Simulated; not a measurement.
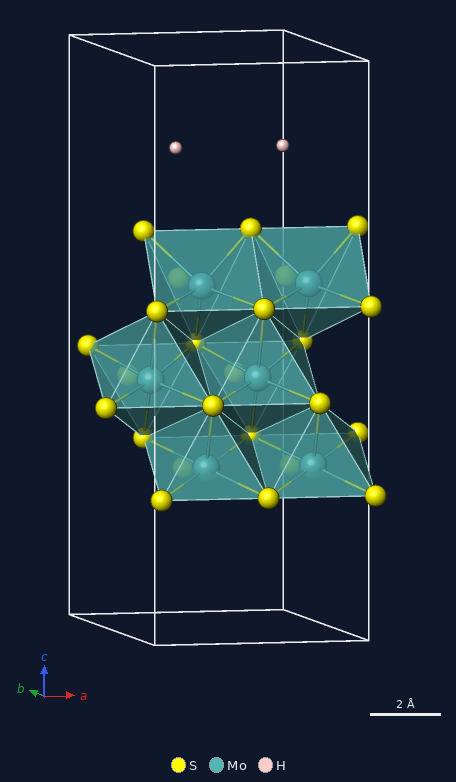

Fig. 1: The structure (polyhedral view of the 2 × 1 repeat of the cell, with the vacuum cut short, seen slightly off an axis; polyhedra are completed across the faces of the cell). An atom can appear more than once, as a periodic image.

Mo3HS6: single-point calculation

Mo3HS6 (slab, 10 atoms in the cell), computed with DFT PBEsol, scalar-relativistic, plane waves, PAW, no spin polarisation.

The structure derives from an entry of the Crystallography Open Database. It belongs to a series of runs on one base structure; here: H lifted by +2.00 A from its best place.

### The input
```yaml
crystal:
  lattice:
    - [3.1204068985, 0.0, 0.0]
    - [-1.5602034492, 6.1523257957, 0.0]
    - [0.0, 0.0, 25.6597815141]
  atoms:
    - { symbol: S, position: [0.8927216587, 0.7854433174, 0.3312576919] }
    - { symbol: Mo, position: [0.532155393, 0.0643107859, 0.3568487551] }
    - { symbol: S, position: [0.1715891272, 0.3431782543, 0.3824398182] }
    - { symbol: S, position: [0.4248770516, 0.8497541032, 0.4354374436] }
    - { symbol: Mo, position: [0.0634283179, 0.1268429315, 0.4560351157] }
    - { symbol: S, position: [0.7047428115, 0.4094654124, 0.4861970894] }
    - { symbol: S, position: [0.9628665561, 0.9257405526, 0.5411345583] }
    - { symbol: Mo, position: [0.6028601598, 0.205722103, 0.5588565878] }
    - { symbol: S, position: [0.1730160878, 0.3460381128, 0.6172031673] }
    - { symbol: H, position: [0.3396827545, 1.1793714461, 0.7171155814] }
basis:
  ecutwfc: 420
kpoints:
  mp_grid: { grid: [10, 5, 1] }
hamiltonian:
  xc: pbesol
scf:
  occupations: { method: gaussian, width: 0.1 }
output:
  forces: true
  stress: true
  eigenvalues: true
  write_density: true
  write_potential: true
  elf: true
  volumetric_format: npy
efield:
  axis: 3
  dipole_correction: true
  ramp_width: 0.04
```

Machine: 4 threads of Intel Xeon @ 2.50GHz (Skylake/Cascade Lake), 32 GiB of memory available, shared host.

Launch command:
```bash
dft run input.yaml --threads 4 --pin off --max-ram 10240MiB --backend cpu --events-out ev --progress --plain --runs-dir out
```

### Log
```
Engine: dft, x86_64-unknown-linux-gnu
Pseudopotentials: kind: paw
Pseudopotential: S, paw, valence charge 6, recommended cutoff 420 eV (normal), S.paw
Pseudopotential: Mo, paw, valence charge 14, recommended cutoff 420 eV (normal), Mo.paw
Pseudopotential: H, paw, valence charge 1, recommended cutoff 420 eV (normal), H.paw
Functional definition: PBEsol
  exchange = pbesol_x
  correlation = pbesol_c
Crystal: 10 atoms, lattice volume = 492.610 Å³
Basis set: ecut = 420 eV, 9633 PW (Γ), exchange–correlation on 48×90×360 points (8 copies of the dense FFT grid, shifted against one another)
Bands: 50, of which v1, the nominal top of the filled ones, is band 40 counted from 1 (39 counted from 0)
Symmetry: 1 space group operations
Space group: P1 (ITA 1), of the structure as read, at distance tolerance 7.9e-5 Å
k-points: 26 of 50 (time reversal used)
Non-local potential: S, projectors of the file, l = 0: 2, l = 1: 2, l = 2: 2
Non-local potential: Mo, projectors of the file, l = 0: 3, l = 1: 2, l = 2: 2, l = 3: 1
Non-local potential: H, projectors of the file, l = 0: 2, l = 1: 1
PAW form: soft (Blöchl's): semilocal exchange-correlation on the pseudo side does not see the compensation charge
PAW frozen core: S, regenerated for the run's functional, and the local potential with it (the file was generated under x = pbe(κ = 0.804, μ = 0.2195149727645171), c = pbe(β = 0.06672455060314922))
PAW frozen core: Mo, regenerated for the run's functional, and the local potential with it (the file was generated under x = pbe(κ = 0.804, μ = 0.2195149727645171), c = pbe(β = 0.06672455060314922))
PAW one-centre angular grid: S, 110 points (default); XC on 64 Gauss nodes
PAW one-centre angular grid: Mo, 590 points (default); XC on 64 Gauss nodes
PAW one-centre angular grid: H, 110 points (default); XC on 64 Gauss nodes
Initial density: superposition of atomic densities (neutral atoms: chi_scale 0, normalization atom), corrected by the library's trained network
Initial wavefunctions: pseudopotential atomic-orbital guess
Functional: x = pbesol(κ = 0.804, μ = 0.12345679012345678), c = pbesol(β = 0.046)
SCF iter   1: F=—  HF=-20019.149309 eV  |F-HF|=—  |Δ(HF+E_count)|=         —  Δρ=8.46e-3  dr2=1.10e0  ethr=1.77e-3  p=-0.208 e·Å  D=-7.66e-2 V/Å  ΔV_dip=1.96 eV  dr2_dipole=4.39e-1  V_vac-E_F(+/−)=6.42/4.46 eV  ⟨swp⟩=9.9  Hψ=6564  notcnv=0
efield: sawtooth ramp at fractional position 0.0042 (placed from the atoms, in the widest stretch of the axis that holds none; the zero of the levels goes with the place), width 0.0400; the density the first Hamiltonian is built on has a dipole p = -0.208 e·Å; the dipole correction subtracts the counter field D = -7.66e-2 V/Å, which shifts the + side's vacuum level by +1.96 eV against the − side's; the planar-averaged density in the ramp window peaks in size at 8.9e-6 e/Å³
preconditioner: auto → LDOS  [metal: Δε(μ)=0.072 eV  Ē_g=7.168 eV  σ=0.100 eV  W_gap=0.36  n_scr=46 (ndim 8)  ℏωp=12.4 eV  f_vac=0.584  D(μ)=3.80/eV (n_scr^D=18)  β→1.0]
SCF iter   2: F=—  HF=-20019.119133 eV  |F-HF|=—  |Δ(HF+E_count)|=   3.02e-2  Δρ=5.21e-3  dr2=2.98e-1  ethr=1.39e-3  p=-0.106 e·Å  D=-3.91e-2 V/Å  ΔV_dip=1.00 eV  dr2_dipole=1.51e-2  V_vac-E_F(+/−)=6.24/5.24 eV  ⟨swp⟩=2.3  Hψ=1976  notcnv=0  defer=49
SCF iter   3: F=—  HF=-20019.083666 eV  |F-HF|=—  |Δ(HF+E_count)|=   3.55e-2  Δρ=1.80e-3  dr2=3.43e-2  ethr=3.77e-4  p=-0.145 e·Å  D=-5.31e-2 V/Å  ΔV_dip=1.36 eV  dr2_dipole=3.05e-3  V_vac-E_F(+/−)=6.29/4.93 eV  ⟨swp⟩=2.0  Hψ=1980  notcnv=0  defer=49
SCF iter   4: F=—  HF=-20019.081126 eV  |F-HF|=—  |Δ(HF+E_count)|=   2.54e-3  Δρ=5.89e-4  dr2=4.69e-3  ethr=4.34e-5  p=-0.142 e·Å  D=-5.20e-2 V/Å  ΔV_dip=1.33 eV  dr2_dipole=1.71e-3  V_vac-E_F(+/−)=6.30/4.96 eV  ⟨swp⟩=2.4  Hψ=1834  notcnv=0  defer=47
SCF iter   5: F=—  HF=-20019.081148 eV  |F-HF|=—  |Δ(HF+E_count)|=   2.12e-5  Δρ=2.39e-4  dr2=5.29e-4  ethr=5.93e-6  p=-0.141 e·Å  D=-5.17e-2 V/Å  ΔV_dip=1.33 eV  dr2_dipole=8.09e-5  V_vac-E_F(+/−)=6.31/4.98 eV  ⟨swp⟩=1.5  Hψ=1497  notcnv=0  defer=47
SCF iter   6: F=—  HF=-20019.081224 eV  |F-HF|=—  |Δ(HF+E_count)|=   7.68e-5  Δρ=9.28e-5  dr2=1.28e-4  ethr=6.69e-7  p=-0.143 e·Å  D=-5.25e-2 V/Å  ΔV_dip=1.35 eV  dr2_dipole=3.08e-5  V_vac-E_F(+/−)=6.33/4.98 eV  ⟨swp⟩=2.2  Hψ=1666  notcnv=0  defer=47
SCF iter   7: F=—  HF=-20019.081222 eV  |F-HF|=—  |Δ(HF+E_count)|=   2.09e-6  Δρ=2.38e-5  dr2=1.22e-5  ethr=1.62e-7  p=-0.144 e·Å  D=-5.28e-2 V/Å  ΔV_dip=1.36 eV  dr2_dipole=2.23e-6  V_vac-E_F(+/−)=6.34/4.98 eV  ⟨swp⟩=2.1  Hψ=1463  notcnv=0  defer=47
SCF iter   8: F=—  HF=-20019.081120 eV  |F-HF|=—  |Δ(HF+E_count)|=   1.02e-4  Δρ=7.92e-6  dr2=7.03e-7  ethr=1.54e-8  p=-0.144 e·Å  D=-5.30e-2 V/Å  ΔV_dip=1.36 eV  dr2_dipole=1.02e-9  V_vac-E_F(+/−)=6.34/4.98 eV  ⟨swp⟩=2.2  Hψ=1716  notcnv=0  defer=40
SCF iter   9: F=—  HF=-20019.081121 eV  |F-HF|=—  |Δ(HF+E_count)|=   4.79e-7  Δρ=3.11e-6  dr2=1.31e-7  ethr=1.27e-10  p=-0.144 e·Å  D=-5.30e-2 V/Å  ΔV_dip=1.36 eV  dr2_dipole=9.23e-9  V_vac-E_F(+/−)=6.34/4.98 eV  ⟨swp⟩=19.1  Hψ=11394  notcnv=0
SCF iter  10: F=-20019.081121 eV  HF=-20019.081121 eV  |F-HF|=1.27e-8  |Δ(HF+E_count)|=   5.28e-8  Δρ=1.48e-6  dr2=3.48e-8  ethr=1.27e-10  p=-0.144 e·Å  D=-5.30e-2 V/Å  ΔV_dip=1.36 eV  dr2_dipole=2.57e-9  V_vac-E_F(+/−)=6.34/4.98 eV  ⟨swp⟩=10.0  Hψ=9327  notcnv=0
SCF 1 converged in 10 iterations: F = -20019.081121 eV  dr2 = 3.48e-8
  greatest PAW one-centre occupation: 0.999 electrons in one spin orbital (limit 2), on the Mo atom at site 7 (counted from 0), in its partial waves of l = 0
```

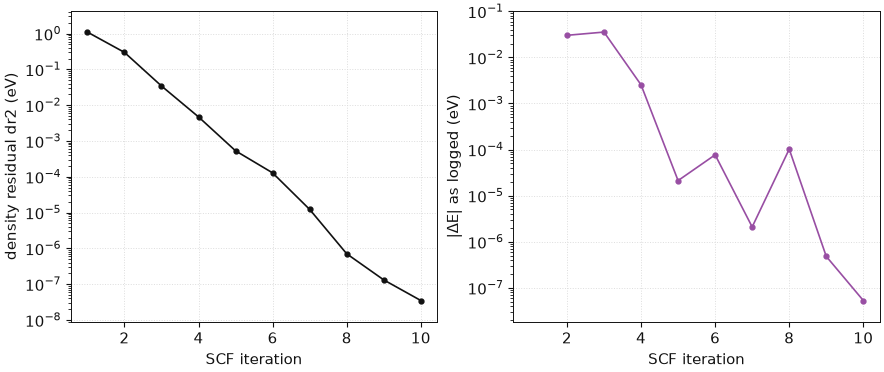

Fig. 2: Convergence of the self-consistent field: density residual dr2 and size of the energy change against the SCF iteration. The residual falls at every step.

```
WARN: The output density's exchange-correlation potential varies sharply where the density is thin. Do not read a vacuum level from v_tot or v_xc, or from such a field of the output density. On a cell that repeats whose density bears no net charge and no dipole along the vacuum's axis use v_es (v_loc + v_h of the components); under efield.dipole_correction with no amplitude use v_es + v_field, which holds any external_charges[].barrier, or the levels of the report's work_function block, which leave it out; under a non-zero efield.amplitude the vacuum is tilted and has no level; on a cell that repeats and bears such a dipole with no correction it is tilted too, and efield.dipole_correction with no amplitude gives each side of its ramp a level where efield: is served; in a cell that repeats whose density bears a net charge (total_charge, or a fill off its count) it is curved and has none; of a slab under crystal.periodic whose density bears no net charge use v_es, which has a level on each side, short of where the two are joined; of another it falls or rises all the way out and has none; of a slab beside external_charges read slab_vacuum_level instead, which it has where they leave it neutral. The grid or the basis barely resolves most such structure, and the values can differ between equally converged runs; as a rule a tighter scf.convergence.dr2_threshold does not remove it. Where the density itself ripples (under the LDA too) a higher basis.ecutwfc lessens it. The files hold the spikes' plane waves up to the density's cutoff. Files: v_tot_of_output_density and the like, and their columns of v_z.tsv (output.write_potential); v_xc_of_output_density and the like, and their columns of v_comp_z.tsv (output.write_potential_components). Measured: with its Gaussian average of σ = 0.25 Å subtracted twice, the exchange-correlation potential is over 0.1 eV at 2491 of the grid points where the equally averaged density (valence and model cores) is under 1e-3 e/Å³, and 0.786 eV at the most among them, at an averaged density of 1.7e-4 e/Å³. The input density's (outcome.potential() and, of a run that writes arrays, v_tot and v_xc) is over 0.1 eV, so measured, at 2494 points of its own thin density, 0.787 eV at the most. See output.write_potential in the manual, Limitations
SCF converged after 10 iterations
Free energy (F): -20019.081121 eV
Harris-Foulkes:  -20019.081121 eV  (|F-HF|=1.27e-8)
Internal energy: -20019.056629 eV  (E = F + TS)
E sigma→0 (E₀):  -20019.068875 eV
Entropy (-TS):   -0.024492 eV (-2.449 meV/atom)
Fermi energy:    -0.243703 eV
Dipole field:    D = -0.053045 V/Å  (p = -0.144407 e·Å, saw-weighted, corrected)
Work function:   Φ+ = 6.3418 eV   Φ− = 4.9807 eV
Levels:          The Fermi level and band energies are counted from a zero that moves with the ramp; work functions are not
--- Per-component energies (eV) ---
  E_band       = -1326.794250
  E_kinetic    = 1971.767100
  E_local      = -63471.561708  (includes V_loc(G=0)·N_el)
  E_nonlocal   = 607.904073
  E_hartree    = 30625.600164
  E_xc         = -1127.676204
  E_vxc        = -1214.275617  (∫ρ·V_xc dr)
  E_paw        = -12936.574092  (= ΣΔE_a)
  E_vpaw       = -465.408821  (= ΣTr[D̂ρ^β])
  E_aug_tail   = -0.000659  (compensation charges beyond the density's cutoff)
  E_efield     = 0.003830  (sawtooth field / dipole correction)
  E_vefield    = -6.426713  (∫n·V_field dr)
  E_ewald      = 24310.481273
  E_core_change = 0.999594  (= ΣΔE_core)
  E_smearing   = -0.024492  (= −TS)
  E_closure    = 0.000000  (closes the sum)
  Σ components = -20019.081121   (vs F -20019.081121, Δ=0.00e0)
--- Forces (eV/Å), atoms counted from 1 ---
  atom   1  S     -0.00069407     1.48413441    -0.56874191
  atom   2  Mo     0.00661461    -2.69333959     2.97899862
  atom   3  S     -0.00237228     0.88131466    -1.30147469
  atom   4  S     -0.00225294     0.31567856    -1.10632202
  atom   5  Mo     0.00607213     0.03317834    -0.04493264
  atom   6  S      0.00741322    -0.01243789     0.00299834
  atom   7  S      0.00037095     0.02702750    -0.01744592
  atom   8  Mo    -0.06356311    -0.09908380     0.11326207
  atom   9  S      0.16158364    -0.03422316     0.26013069
  atom  10  H     -0.11317203     0.09778280    -0.31648030
  max |Σ_I F_I| component: 3.18e-5 eV/Å
--- Stress (GPa, compression-positive) ---
       -1.088941       0.053497      -0.084573
        0.053497      -0.261363       0.186465
       -0.084573       0.186465      -1.138143
  P = ⅓ Tr σ = -0.8295 GPa (-8.295 kbar)
--- Band table (eV; the first three rows and the last of 26) ---
  k-point 0: bands = ["-61.8193", "-61.6414", "-61.4626", "-36.1082", "-35.9482", "-35.8419", "-35.8292", "-35.8244", "-35.6146", "-35.5926", "-35.5673", "-35.5205", "-15.0012", "-13.9609", "-13.6707", "-13.6336", "-12.7272", "-12.5040", "-6.8718", "-6.3972", "-5.9154", "-5.4972", "-4.9279", "-4.4211", "-4.0898", "-3.9896", "-3.8290", "-3.7660", "-3.4827", "-2.9081", "-2.4968", "-2.2456", "-2.0073", "-1.9906", "-1.8270", "-1.5979", "-1.2009", "-1.0449", "-0.9950", "-0.6550", "-0.5750", "-0.0896", "0.7995", "1.0677", "1.1687", "1.8359", "1.8820", "2.1502", "3.0178", "3.2258"]
  k-point 1: bands = ["-61.8193", "-61.6414", "-61.4626", "-36.1082", "-35.9482", "-35.8420", "-35.8292", "-35.8244", "-35.6146", "-35.5926", "-35.5673", "-35.5205", "-14.9147", "-13.9435", "-13.7455", "-13.6544", "-12.7560", "-12.5539", "-6.6222", "-6.5042", "-5.8352", "-5.3649", "-4.9844", "-4.3922", "-4.0874", "-3.9626", "-3.9542", "-3.7586", "-3.4705", "-2.9932", "-2.5722", "-2.3589", "-2.2599", "-2.0280", "-1.8734", "-1.3092", "-1.2331", "-1.0788", "-0.9032", "-0.6351", "-0.5426", "-0.1398", "0.7999", "1.0929", "1.1262", "1.8117", "1.8266", "2.1018", "3.1332", "3.3784"]
  k-point 2: bands = ["-61.8193", "-61.6414", "-61.4626", "-36.1082", "-35.9482", "-35.8420", "-35.8292", "-35.8244", "-35.6147", "-35.5926", "-35.5673", "-35.5205", "-14.7113", "-14.1010", "-13.7708", "-13.6499", "-12.8175", "-12.6275", "-6.6462", "-6.0340", "-5.6856", "-5.2891", "-5.0963", "-4.4442", "-4.1914", "-4.0652", "-3.9174", "-3.7443", "-3.4508", "-3.2387", "-2.7512", "-2.4280", "-2.2945", "-2.0686", "-1.8767", "-1.2930", "-1.2260", "-1.1318", "-0.8300", "-0.6098", "-0.3685", "-0.2108", "0.7415", "1.0666", "1.1559", "1.6787", "1.7779", "2.0642", "3.3041", "3.5945"]
  k-point 25: bands = ["-61.7943", "-61.6156", "-61.4397", "-36.1538", "-36.0731", "-35.9249", "-35.9186", "-35.8041", "-35.7906", "-35.7208", "-35.6123", "-35.5535", "-13.4913", "-13.2591", "-13.0333", "-12.8874", "-12.1162", "-12.0413", "-6.9120", "-6.7705", "-6.0305", "-5.7162", "-5.3326", "-4.9063", "-4.7575", "-4.5928", "-4.4053", "-4.3010", "-4.0254", "-3.8073", "-3.6531", "-3.3690", "-3.1331", "-2.7751", "-2.4740", "-2.0253", "-1.3813", "-0.8105", "0.0767", "0.1847", "0.5096", "0.5861", "1.0663", "1.4557", "1.6765", "1.7682", "1.9136", "2.0883", "2.7089", "3.9193"]
```

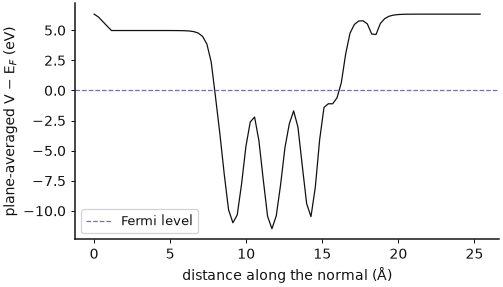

Fig. 3: Plane average of the electrostatic potential energy of an electron across the cell, from the Fermi level. The vacuum level lies 6.34 eV above the Fermi level on the upper side and 4.98 eV on the lower.

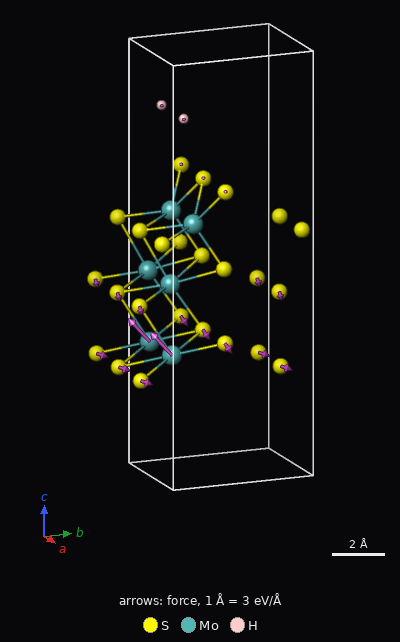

Fig. 4: Forces on the atoms as pink arrows (ball-and-stick view of the 2 × 1 repeat of the cell, with the vacuum cut short, seen slightly off an axis; bonded neighbours outside the cell are drawn too); the smallest are left out. The largest act on Mo2 (4.02 eV/Å); S1 (1.59 eV/Å); S3 (1.57 eV/Å). Atoms are counted from 1 in the order of the input and aren't labelled in the picture. The geometry is not a stationary point of this energy.

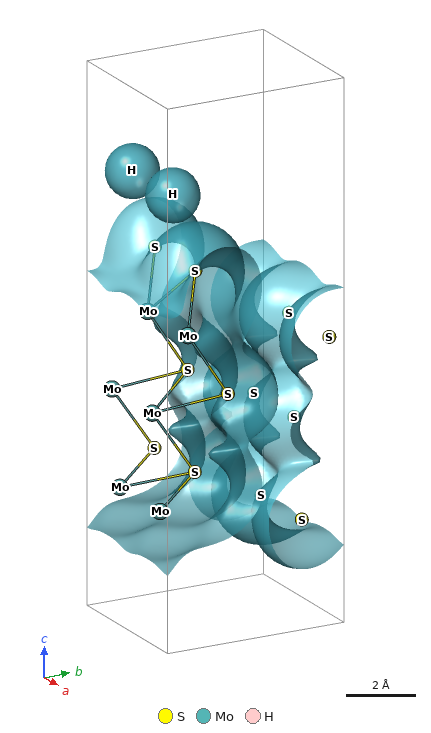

Fig. 5: Isosurface of the valence charge density (pseudo) at 0.1 e/Å³ (cyan), seen slightly off an axis. Sticks mark near contacts. At this value the density is joined into chains; it holds about 95 % of the electrons treated as valence (semicore included). It is pinched off along the S–H (2.87 Å) contacts. On the grid the lowest density along these lines, outside the cores, is 0.82 e/Å³ (Mo–S, 2.25 Å), 0.08 e/Å³ (S–H, 2.87 Å), 0.69 e/Å³ (Mo–S, 2.31 Å) and 0.64 e/Å³ (Mo–S, 2.37 Å). The fields are those of the smooth PAW valence density.

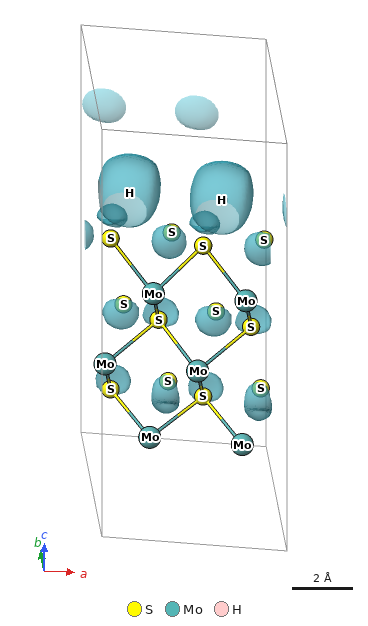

Fig. 6: Isosurface of the ELF at 0.9 (cyan), seen at an oblique angle. Only the valence region is drawn (cores and ρ < 0.01 e/Å³ removed). Sticks mark near contacts. Along the contacts the grid gives the following. Mo–S (2.25 Å): the ELF is about 0.50 at the midpoint.

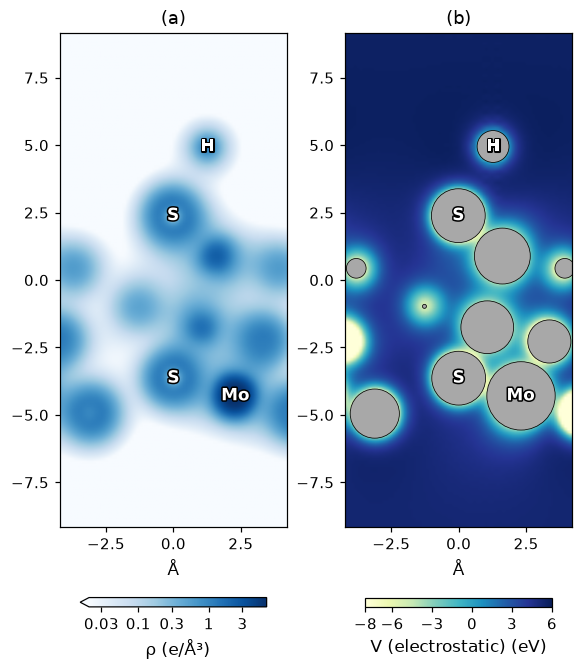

Fig. 7: (a) valence pseudo-density; (b) electrostatic potential energy of an electron on the (110) plane of the calculation cell, a cut from vacuum to vacuum. Grey discs, where drawn, cover atomic cores. The section cuts through Mo, S and H sites. S–H (2.87 Å): ρ at the midpoint is about 0.12 e/Å³, with its minimum of 0.08 e/Å³ about 1.7 Å from S. Mo–S (2.41 Å): ρ is about 0.57 e/Å³ halfway. The density dies away to nearly zero in the vacuum.

### Key numbers

| quantity | value |
| --- | --- |
| outcome | converged |
| electrons treated | 79 |
| free energy | −20019.0811 eV |
| work function, top face | 6.34 eV |
| work function, bottom face | 4.98 eV |
| Fermi energy | −0.244 eV |
| gap on the k-point mesh | none (metallic) |
| work function (upper face) | 6.34 eV |
| largest force (length of the vector) | 4.016 eV/Å |
| wall time | 21 s (CPU time 82 s) |
| peak memory | 1.2 GiB |

### Notes

The program warns: the exchange-correlation potential is rough where the density is thin. The cell holds an odd number of electrons but the run has no spin polarisation.
